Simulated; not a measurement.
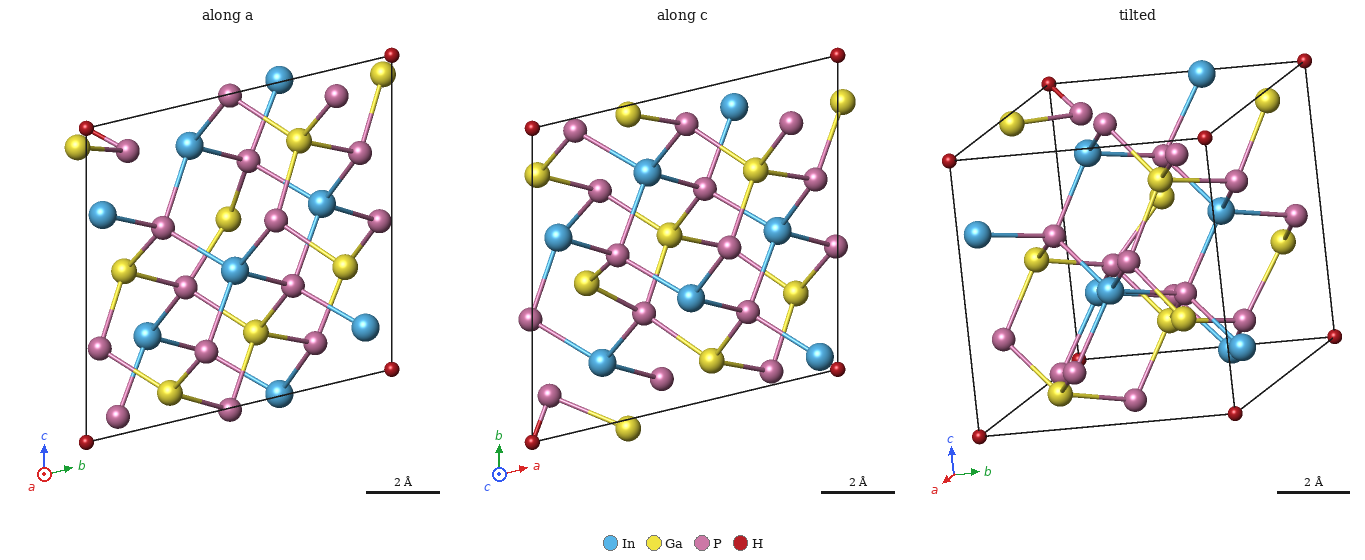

Crystal structure, ball-and-stick style, seen along the a axis, along the c axis and slightly off an axis. The lines enclose the simulation cell; boundary atoms appear with their images. Cell: a = 9.083 Å, b = 9.083 Å, c = 9.083 Å, α = 72.36°, β = 72.36°, γ = 72.36°.

It has the composition In₇Ga₇P₁₄H. Space group: P1, with no symmetry beyond the lattice. There are 29 atoms in the cell: 7 In, 7 Ga, 14 P, 1 H. Each In atom has four P in a distorted tetrahedral arrangement at about 2.5 to 2.6 Å around it. The H atoms are each bonded to one P at about 1.4 Å. The bonds build a three-dimensional framework.

Source of the structure: a structure listed in the Materials Project, repeated into a supercell with a point defect put in. The atoms were relaxed in a fixed cell with DFT PBE, scalar-relativistic, plane waves, PAW.

The PBE relaxation behind this (29 atoms in its input) took 2.4 min (wall time) on 4 threads of Arm Neoverse V2, with a peak memory of 2.1 GiB. The host was shared with other jobs. The program was a development build.
